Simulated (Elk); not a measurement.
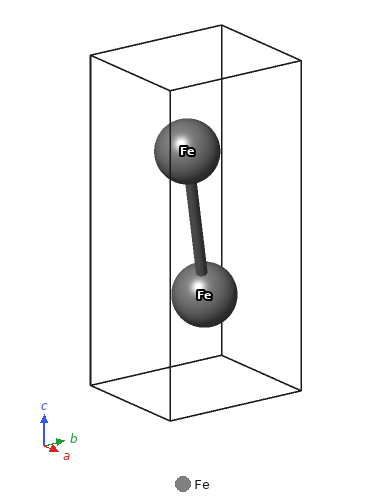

Shown here is a ball-and-stick view of the crystal, taken slightly off an axis. One conventional unit cell is framed, with atoms on its boundary repeated.

Treated as bonds: Fe–Fe up to 2.61 Å (cut-off distances).

How many atoms does the cell contain?

2 (iron), counting shared atoms by their share.

Name the space group.

P6_3/mmc (No. 194), with Fe on 2c.

Identify the structure type.

Hexagonal close-packed (Mg type).

What is the topology of the bonding, in broad terms?

The bonds build a three-dimensional framework.

Starting structure: a structure listed in the Materials Project. The cell was then strained or its atoms displaced on purpose. It went into a calculation with Elk.

Time and hardware: the Elk run behind this (2 atoms in its input) took 42 s on one thread of Intel Xeon Platinum 8375C (Ice Lake). The command was `OMP_NUM_THREADS=1 elk`. The host was shared with other jobs, which can slow a run.
